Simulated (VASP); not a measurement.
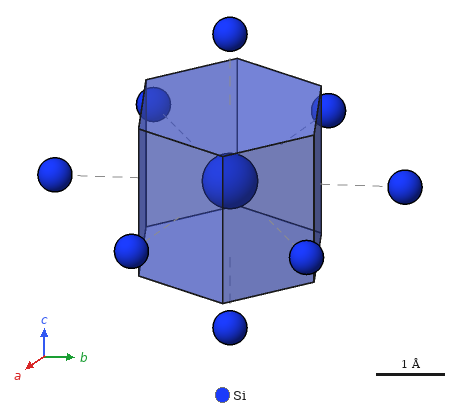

Voronoi–Dirichlet polyhedron, computed geometrically; every face belongs to one neighbour and no atomic radii are used. Central atom: Si (1a) in Si; faces take the colour of the neighbour behind them. Origin: the geometry relaxed with VASP Kohn-Sham DFT of a periodic cell, PBEsol0, VASP PAW PBE potentials, recommended (VASP).

Si, space group P6/mmm (No. 191), a = 2.611 Å, b = 2.611 Å, c = 2.496 Å, α = 90.00°, β = 90.00°, γ = 120.00°

```json
{"site": "Si", "Wyckoff": "1a", "x": "0.0000", "y": "0.0000", "z": "0.0000"}
```

What is the volume of this Voronoi cell?

14.7 Å³, equal to the mean volume per atom.

Which neighbours share a face with the central atom?

8 Si (100 % of the solid angle).

Give the Voronoi index ⟨n3,n4,n5,n6,…⟩ (numbers of faces with 3, 4, 5, 6 … edges).

8 faces, index ⟨0,6,0,2⟩: a hexagonal prism.

The PBEsol0 cell relaxation behind this needed 1.7 min of wall time on one MPI rank of Intel Xeon Platinum 8375C (Ice Lake). The command was `mpirun -np 1 vasp_std > vasp.out`. The host was shared with other jobs.
